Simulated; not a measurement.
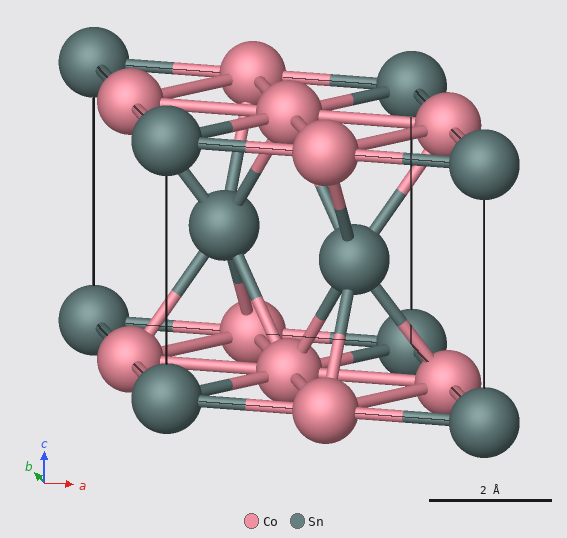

Ball-and-stick representation of a periodic structure, projected slightly off an axis. The conventional unit cell is drawn as a box.

Lattice: a = 5.47 Å, b = 5.47 Å, c = 4.37 Å, α = 90.00°, β = 90.00°, γ = 120.00°.

A stick is drawn for Co–Co up to 3.06 Å, Co–Sn up to 3.02 Å (cut-off distances).

> Which compound is drawn?

CoSn. The cell holds 3 Co, 3 Sn, counting shared atoms by their share.

> What does the coordination shell of Sn look like?

Each Sn has six Co at about 2.7 Å.

> What is the topology of the bonding, in broad terms?

The bonds build a three-dimensional framework.

The model was built from a structure listed in the Materials Project. The cell was then strained or its atoms displaced on purpose. It was relaxed at fixed volume with the program, DFT PBE, scalar-relativistic, plane waves, PAW.

At this level of theory the cell isn't at rest (stretched, at -10 GPa), so its distances can differ from those at equilibrium, the more so the softer the solid.

Time and hardware: a run of the PBE fixed-volume relaxation behind this (6 atoms in its input) needed 42 s of wall time on one thread of AMD EPYC 7R32 (Zen 2). The host was shared, and the program was a development build.
